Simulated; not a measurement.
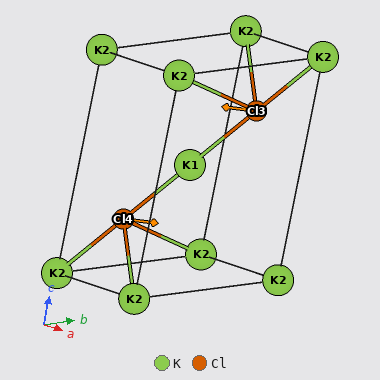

The system is KCl (Fm-3m, No. 225; 4 atoms in the cell); the picture shows the reference structure; orange arrows give the pattern of the mode. 
- The energy is mapped over a normal mode and a strain (zone-centre modes of the 4-atom cell of this scan, which folds in the wave vector (0, 0, 1/2) of the primitive cell) (x, y and z along the cube axes).
- Coordinates scanned: (1) amplitude of mode 7 (109 cm⁻¹), largest displacement in the unstrained cell; (2) normal strain along z.
- Nothing is relaxed (the pattern is fixed in fractional coordinates).
- The grid has 11 × 7 points; 42 points were computed and 35 follow by symmetry.
- Points are written as (first, second).
- Energies are in meV per cell, from the lowest grid point.
- Theory: DFT PBEsol, scalar-relativistic, plane waves, PAW. Settings: cutoff 420 eV, k-mesh 6×6×6, gaussian smearing 0.05 eV, no spin polarisation.

Its coordinates:

```xyz
4
Lattice="0.0000 -3.1207 -3.1207 -3.1207 0.0000 -3.1207 3.1207 3.1207 -6.2414" Properties=species:S:1:pos:R:3 pbc="T T T"
K     0.0000    0.0000   -6.2414
K    -3.1207    0.0000   -3.1207
Cl    0.0000    0.0000   -9.3621
Cl    0.0000    0.0000   -3.1207
```

Range: amplitude of mode 7 (109 cm⁻¹), largest displacement in the unstrained cell from −0.312 to 0.312 Å; normal strain along z from −7.00 to 7.00 %.

Question: Predict the map.

Answer: The lowest grid point is at (0.000 Å, 0.00 %). No other kind of well shows on this grid. The highest grid point, (−0.312 Å, −7.00 %), lies 387 meV above the lowest. The gap on the k-mesh is 5.1 eV at the lowest point and runs from 4.8 to 5.2 eV over the map.

```
second ↓, first →  −0.312  −0.250  −0.187  −0.125  −0.062  0.000  0.062  0.125  0.187  0.250  0.312
             7.00     149     115      89      71      60     57     60     71     89    115    149
             4.67     136      96      66      45      32     28     32     45     66     96    136
             2.33     137      89      53      28      13      8     13     28     53     89    137
             0.00     155      98      55      24       6      0      6     24     55     98    155
            −2.33     197     128      76      39      18     10     18     39     76    128    197
            −4.67     271     188     125      81      55     46     55     81    125    188    271
            −7.00     387     288     212     158     126    116    126    158    212    288    387
```

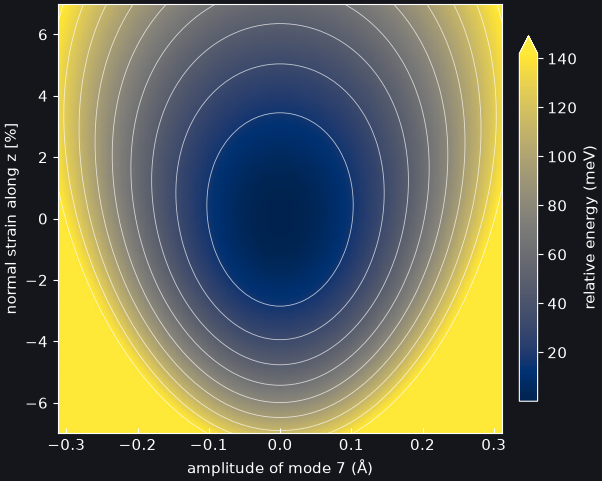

Drawn: a smooth colour map with a few white contour lines, one colour for all values above the top of the scale. Between grid points the surface is interpolated.

Each point was launched as `dft run input.yaml --threads 1 --pin off --max-ram 2048MiB --backend cpu --events-out ev --progress --plain --runs-dir out`. The whole map (42 points run) took 4.5 min on 1 thread of Intel(R) Xeon(R) 6975P-C (Granite Rapids), on a shared host.
